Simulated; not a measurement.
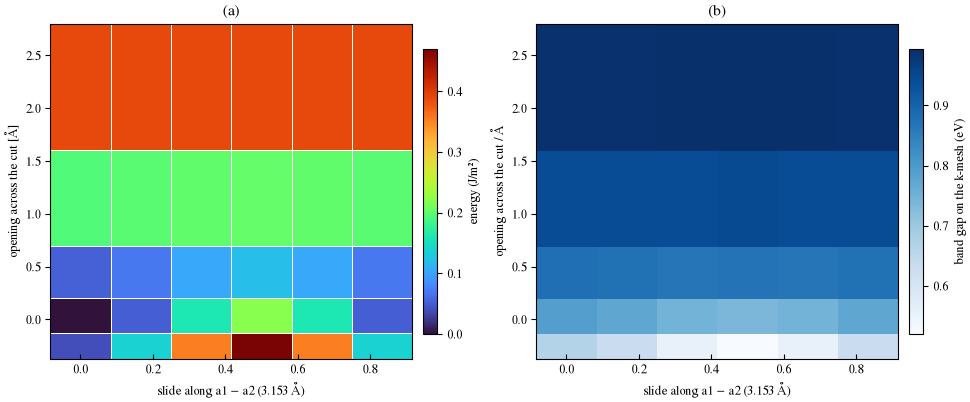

MoS2 (R3m, No. 160; 9 atoms in the cell). Rigid slide and opening across a plane, one cut a cell; the plane is (0 0 −1) of the conventional cell, and the faces at the cut hold S and S. First axis: slide along a1 − a2 (3.153 Å). Second axis: opening across the cut. Nothing is relaxed (rigid halves). The scan uses a 6 × 5 grid; 20 points were computed and 10 follow by symmetry. Points are written as (first, second). All energies are given in J/m² relative to the lowest grid point. The calculation used DFT PBE+D3(BJ), scalar-relativistic, plane waves, PAW. Settings: cutoff 420 eV, k-mesh 10×10×2 in the order of the run's cell vectors, gaussian smearing 0.05 eV, no spin polarisation.

Panel (a) is the energy; panel (b) is the computed band gap on the k-mesh, in eV.

In the figure: one coloured cell a grid point.

Q: How does the band gap on the k-mesh vary over the map, and what is it at the lowest grid point?

A: It runs from 0.52 eV at (0.500, −0.25 Å) to 0.99 eV at (0.500, 2.20 Å). At the lowest grid point, (0.000, 0.00 Å), it is 0.79 eV.

PAW datasets: the set soft_1.

Cost: the run behind this (9 atoms in its input) took 20 min of wall time on 2 threads of Arm Neoverse N1. The command was `dft run input.yaml --threads 2 --pin off --max-ram 4096MiB --backend cpu --events-out ev --progress --plain --runs-dir out`. The host was shared, so the time is rough. The program was a development build.
